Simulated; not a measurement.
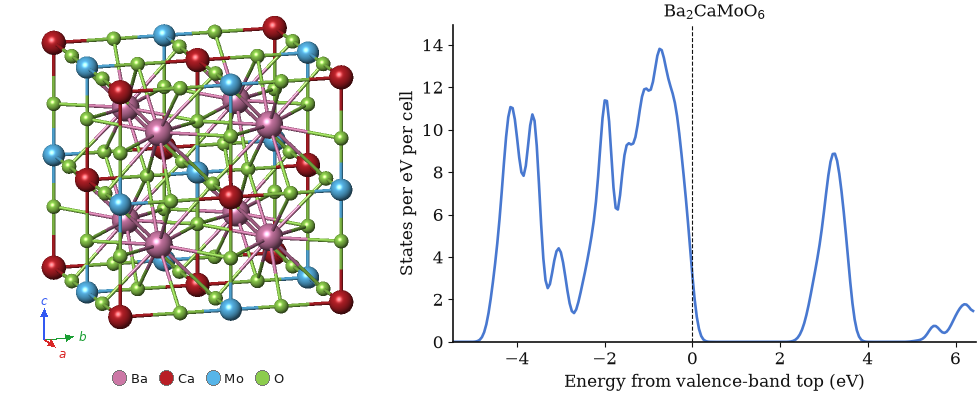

Density of states, beside the structure. Energies are counted from the top of the valence band. The curve is built from the levels of the k mesh with Gaussians 0.3 eV wide, which also blur the band edges.

Calculation on Ba₂CaMoO₆, space group Fm-3m (No. 225), 10 atoms in the cell.

Computed with an electronic-structure code: DFT, r2SCAN, plane waves, PAW, no spin polarisation, 6×6×6 k mesh.

Question: Metal or insulator, going by the density of states?

Answer: There is a gap; over the k points computed it is 2.50 eV.

Question: How wide is the upper valence band?

Answer: The upper group of valence states starts about 4.6 eV under the valence-band top, with a gap beneath it; it holds about 36 electrons a cell.

Question: Where is the tallest peak of the filled states in the window?

Answer: Within the window shown, the tallest peak of the filled states lies 0.7 eV under the valence-band top, at about 14 states per eV and cell.

The r2SCAN single point behind this (10 atoms in its input) took 7.3 s (wall time) on 2 threads of AMD EPYC 7R13 (Zen 3). Command: `dft run input.yaml --threads 2 --pin off --max-ram 20275MiB --backend cpu --events-out ev --progress --plain --runs-dir out`. The host was shared with other jobs. The program was a development build.
